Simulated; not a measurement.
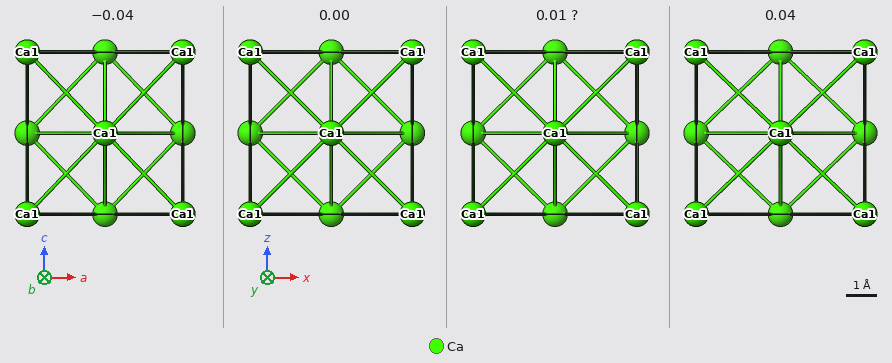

Energy scan for crystalline Ca (Fm-3m), in which the cell is strained along x alone, with the atoms kept at their fractional coordinates. x, y and z are the Cartesian axes of the input. A ball-and-stick model of the conventional cell (4 times the calculation's cell), repeated 1 × 2 × 1 with one cell outlined, seen along the b axis. Lengths and directions refer to the drawn axes.

Method: DFT PBE, scalar-relativistic, plane waves, PAW. (plane-wave cutoff 420 eV; k-point mesh 14 × 14 × 14; occupations gaussian; smearing width 0.15 eV; no spin polarisation). Energies (free energies at the smearing named) are counted from the cell as listed in its source, which wasn't relaxed.

```json
{"strain": "−0.040", "E − E(ref) (meV/atom)": "−1.5"}
{"strain": "−0.030", "E − E(ref) (meV/atom)": "−2.0"}
{"strain": "−0.020", "E − E(ref) (meV/atom)": "−1.9"}
{"strain": "−0.010", "E − E(ref) (meV/atom)": "−1.2"}
{"strain": "0.000", "E − E(ref) (meV/atom)": "0.0"}
{"strain": "0.010", "E − E(ref) (meV/atom)": "?"}
{"strain": "0.020", "E − E(ref) (meV/atom)": "4.1"}
{"strain": "0.030", "E − E(ref) (meV/atom)": "7.0"}
{"strain": "0.035", "E − E(ref) (meV/atom)": "8.7"}
{"strain": "0.040", "E − E(ref) (meV/atom)": "10.4"}
```

**Fill in the missing row.**

A straight line between the two neighbours gives 2.0 meV/atom. A cubic through the four nearest rows (−0.010, 0.000, 0.020, 0.030) gives, with Lagrange weights, (−0.1667)(−1.2) + (0.6667)(0.0) + (0.6667)(4.1) + (−0.1667)(7.0) = 1.8 meV/atom. The calculation gives 1.8 meV/atom, so the cubic is right to the digits shown and the straight line 0.2 meV/atom too high.

The whole profile:

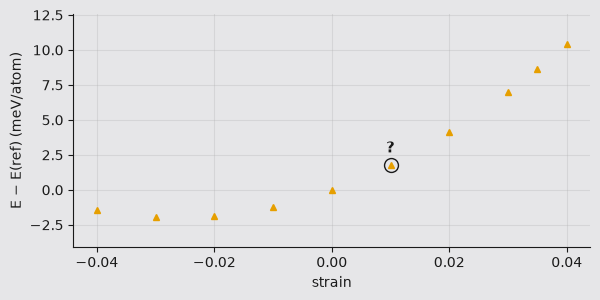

Cost: 10 of the runs behind this (PBE single point) took 2.2 to 7.3 s of wall time each (median 4.8 s), on one thread of Arm Neoverse V1. Launch command: `dft run input.yaml --threads 1 --pin off --max-ram 2560MiB --backend cpu --events-out ev --progress --plain --runs-dir out`. The hosts were shared, so the times are rough. The program was a development build.
